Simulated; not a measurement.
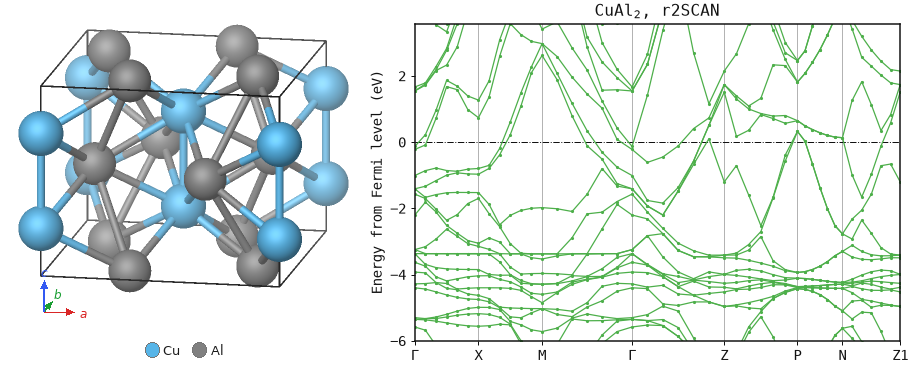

Write a caption that states what the plot shows.

Band structure of CuAl₂, space group I4/mcm, 6 atoms in the primitive cell (a = 6.067 Å, c = 4.877 Å (tetragonal axes)), beside the structure. Method: r2SCAN, all-electron LAPW, no spin polarisation, no spin-orbit coupling, 7×7×7 k mesh, Fermi-Dirac smearing of 0.05 eV. Energies are counted from the Fermi level. The path runs straight from each named point to the next. The path has few k points, so lines between them are rough.

A metal: bands cross the Fermi level along this path. At Γ the nearest levels lie 0.13 eV below and 1.55 eV above the Fermi level.

The cell is at −4 GPa in this functional. Bands are joined in order of energy, so crossings between the computed points show as kinks or gaps. In reduced coordinates of the cell that was run, X is (0, 0, 0.5), M is (−0.5, 0.5, 0.5), Z is (0.412, 0.412, −0.412), P is (0.25, 0.25, 0.25), N is (0, 0.5, 0) and Z1 is (−0.412, 0.588, 0.412).

Timing: the r2SCAN band structure behind this (6 atoms in its input) took 26 s of wall time on 4 threads of Arm Neoverse V1, with a peak memory of 0.8 GiB. The host was shared, and the program was a development build.
